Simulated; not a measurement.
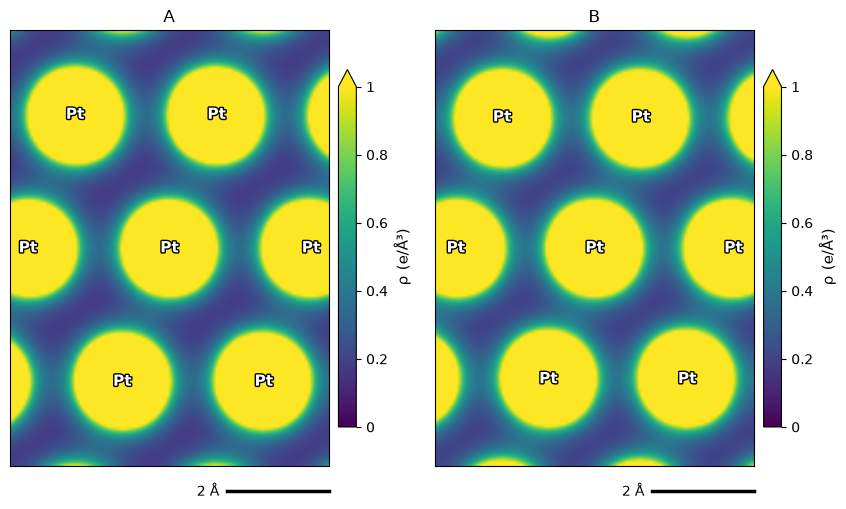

Pt. The valence charge density (pseudo) of two cells that differ in size, on the (101̄) plane of each (indices in the axes of the calculation cell), at one length scale and on one colour scale: A has 16.9 Å³ an atom and B 15.9.

Method: Kohn-Sham DFT of a periodic cell, LDA, built-in PAW.

In a PAW calculation such maps are meaningful between the atoms, not at the nuclei.

The larger cell:

```cif
data_structure
_symmetry_space_group_name_H-M 'P 1'
_symmetry_Int_Tables_number 1
_cell_length_a 2.7978
_cell_length_b 2.7978
_cell_length_c 2.7978
_cell_angle_alpha 109.471
_cell_angle_beta 109.471
_cell_angle_gamma 109.471
_cell_volume 16.86
loop_
_atom_site_label
_atom_site_type_symbol
_atom_site_fract_x
_atom_site_fract_y
_atom_site_fract_z
_atom_site_occupancy
Pt1 Pt 0.00000 0.00000 0.00000 1
```

The smaller cell: a = 2.744 Å, b = 2.744 Å, c = 2.744 Å, α = 109.47°, β = 109.47°, γ = 109.47°.

Question: What changes from the larger cell to the smaller?

Answer: From the larger cell to the smaller, the shortest Pt–Pt contact goes from 2.80 to 2.74 Å, and the density at its midpoint from 0.35 to 0.39 e/Å³; the pressure goes from −26 to −16 GPa.

Timing: of two timed runs behind this (LDA single point), the shorter took 4.4 s of wall time and the longer 4.7 s, on 2 threads of Intel Xeon at 2.5 GHz (Skylake/Cascade Lake). Launch command: `dft run input.yaml --threads 2 --pin off --max-ram 5632MiB --backend cpu --events-out ev --progress --plain --runs-dir out`. The hosts were shared with other jobs. The program was a development build.
